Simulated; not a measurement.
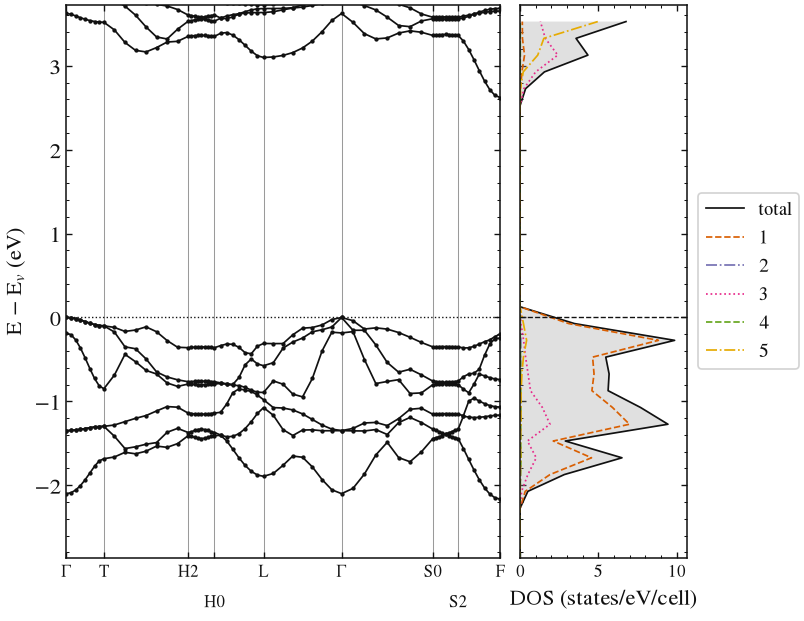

Band structure and density of states. Energies are counted from the top of the valence band. The path runs straight from each named point to the next. The partial curves are projected on Löwdin-orthogonalised atomic shells.

Calculation on RbLaS₂, space group R-3m (No. 166), 4 atoms in the cell.

DFT, PBE, PAW with the program's default frozen-core files, scalar-relativistic, no spin polarisation, 7×7×7 k mesh.

Assign each number in the legend. The candidates: La 4f, La 5d, Rb 4p, S 3p, S 3s.

Answer. 1 is S 3p; 2 is Rb 4p; 3 is La 5d; 4 is S 3s; 5 is La 4f.

What does the band structure say about the gap?

Answer. The material is gapped. The gap along this path is 2.62 eV and indirect, from the valence-band top at Γ to the conduction-band bottom at F; the smallest direct gap is 2.82 eV, at F.

Run time: the run behind this (4 atoms in its input) took 35 s (wall time) on one thread (processor not recorded). The program was a development build.
